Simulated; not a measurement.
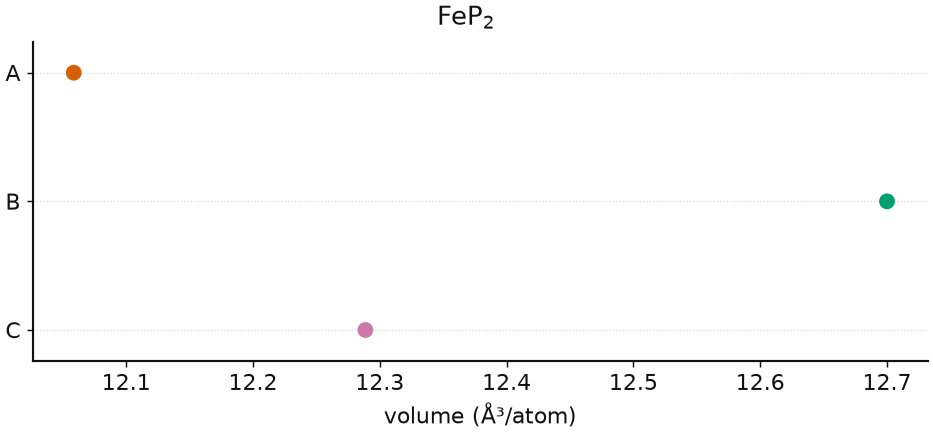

The figure shows the volume by functional for FeP₂, space group Pnnm (No. 58). The labels are replaced by letters. In alphabetical order the cases are: LDA; PBE; PBE+D3(BJ).

Cell as given: a = 4.918 Å, b = 5.627 Å, c = 2.715 Å, α = 90.00°, β = 90.00°, γ = 90.00°; 6 atoms.

Method: volume and cell lengths of one structure relaxed by several density functionals; plane waves with PAW datasets, Γ-centred k mesh. All runs: no spin polarisation.

occupations Gaussian; smearing width 0.02 eV.

The space group named is that of the starting cell.

Which letter stands for which functional?

A: LDA (12.1 Å³/atom); B: PBE (12.7 Å³/atom); C: PBE+D3(BJ) (12.3 Å³/atom).

Limits of the calculation: a crossing between the sampled k points may be missed; run without spin, though Fe often carries a moment.

Time and hardware: 3 of the runs behind this (inputs of 6 atoms) took 77 to 97 s of wall time each, on one thread of Intel Xeon 6975P-C (Granite Rapids). The hosts were shared, so the times are rough. The program was a development build.
